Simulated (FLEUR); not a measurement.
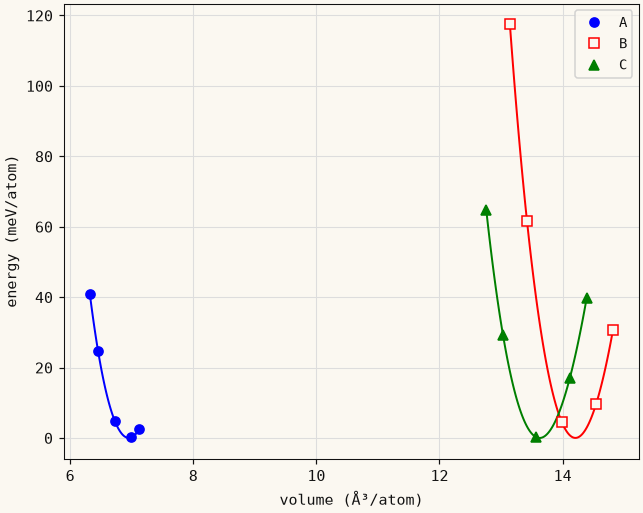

Plotted: energy against volume, with one curve for each element, for N, Os and Ru (all in space group P6_3/mmc (No. 194)). The labels are replaced by letters.

Computed with FLEUR MaX-R8.1 (later development tree): all-electron LAPW DFT, no spin polarisation; energies at scaled volumes of the given cell, shape and fractions fixed, counted from the fit's minimum, third-order Birch-Murnaghan fit. Level: Xalpha.

```
       setting         value
   occupations   Fermi–Dirac
smearing width       0.05 eV
    potentials  all electron
```

### Which letter stands for which compound?

A: N; B: Os; C: Ru.

Limits of the calculation: the atomic fractions, and in a volume scan the shape, are frozen while scaling, which makes layered, chain and framework solids too stiff.
